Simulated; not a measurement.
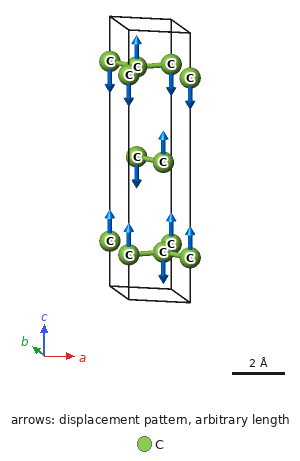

The lowest optical mode of a crystal of C, space group R-3m (No. 166), at the zone centre. Displacements are drawn as blue arrows; their common scale and sign are arbitrary. The picture is a ball-and-stick view of the conventional cell (3 times the calculation's cell), seen slightly off an axis. Lengths and directions refer to the drawn axes.

All numbers below come from an electronic-structure code, DFT PBEsol, scalar-relativistic, plane waves, PAW. Settings: plane-wave cutoff 420 eV; k-point mesh 18 × 18 × 18; occupations fixed; no spin polarisation.

Frequencies are those without the non-analytic (LO–TO) term.

Question: Is the structure stable against all modes at this point?

Answer: Yes: this softest mode has a real frequency, and so have all others here. That speaks for this wave vector alone: the rest of the zone isn't judged here. This is the A₁g mode at 108.1 meV, the lowest optical level, Raman-active by symmetry. All motion is along c; atoms of one kind move against one another, with no net shift of their sublattice; the C–C bond lengths don't change to first order, so for these it is a bending, tilting or sliding motion.

Timing: a run of the PBEsol phonon calculation behind this took 15 min of wall time on one thread of Arm Neoverse V1, with a peak memory of 2.9 GiB. Launch command: `dft run input.yaml --threads 1 --pin off --max-ram 4096MiB --backend cpu --events-out ev --progress --plain --runs-dir out`. The host was shared, and the program was a development build.
